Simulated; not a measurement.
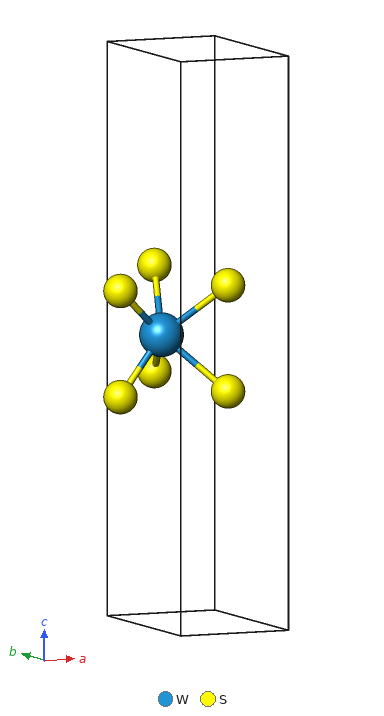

The figure gives a ball-and-stick picture of the atoms, viewed from the side at a slight tilt. The lines enclose the simulation cell; boundary atoms appear with their images. A few atoms beyond the faces are included.

WS$_{2}$, a = 3.15 Å, b = 3.15 Å, c = 16.95 Å, α = 90.00°, β = 90.00°, γ = 120.00°.

The calculation: DFT PBEsol, scalar-relativistic, plane waves, PAW, with a 420 eV plane-wave basis, 12×12×2 k-points, Gaussian smearing of 0.05 eV, no spin polarisation.

> What is the electronic character?

A semiconductor at this level, with a gap of 1.62 eV on the k-mesh (the true edges may lie between mesh points, so the gap can be somewhat smaller).

Provenance: a structure listed in the Materials Project. The cell was then strained or its atoms displaced on purpose. The program was used for an electronic-structure calculation on it.

At this level of theory the cell isn't at rest (force components up to 4.5 eV/Å), so its distances can differ from those at equilibrium, the more so the softer the solid.

Time and hardware: the PBEsol single point behind this (3 atoms in its input) took 16 s (wall time) on 2 threads of Arm Neoverse V1, with a peak memory of 0.58 GiB. The command was `dft run input.yaml --threads 2 --pin off --max-ram 5120MiB --backend cpu --events-out ev --progress --plain --runs-dir out`. The host was shared, and the program was a development build.
